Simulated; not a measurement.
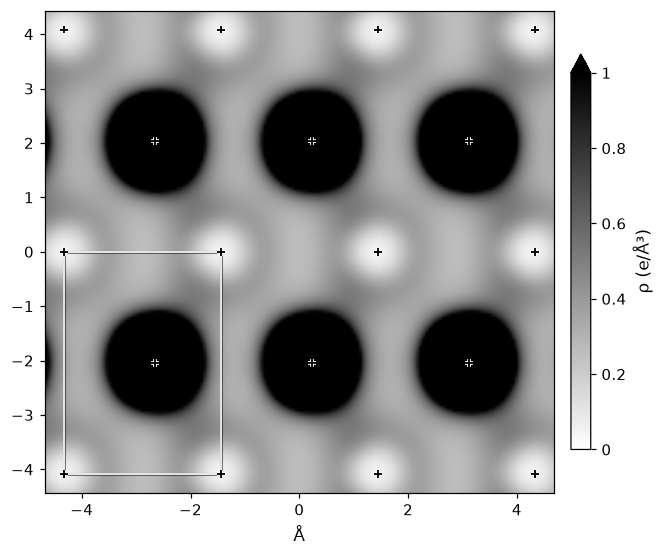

The valence pseudo-density on a plane through atoms (crosses mark nuclei in the plane).

Theory: DFT PBE, scalar-relativistic, plane waves, PAW.

Candidates:
A. SiRu, a = 2.89 Å, b = 2.89 Å, c = 2.89 Å, α = 90.00°, β = 90.00°, γ = 90.00°. Space group P4mm; a structure from a database of computed crystals, not necessarily the ambient phase; changed on purpose from its base cell (mode 4 frozen in at -0.183 Å, equal normal strain along x, y and z -0.0167); not relaxed (largest force 1.5 eV/Å); computed pressure about 20 GPa in this cell; computed without spin polarisation.
B. TiRh, a = 3.11 Å, b = 3.11 Å, c = 3.11 Å, α = 90.00°, β = 90.00°, γ = 90.00°. Space group Pm-3m; a cell that goes back to a database of computed crystals (as listed there, or changed since), not necessarily the ambient phase; computed without spin polarisation.

Which system is this?

Candidate A: SiRu on the (110) plane of the conventional cell, which holds Si and Ru. Si–Ru (2.37 Å): ρ at the midpoint is about 0.59 e/Å³. Si–Ru (2.64 Å): the density is about 0.37 e/Å³ at the midpoint.

Wall-clock times with 2 atoms in the input: PBE single point, 16 s; PBE cell relaxation, 20 s. They ran on one thread of Arm Neoverse V1. Each time covers all that its run computed. The hosts were shared, and the program was a development build.
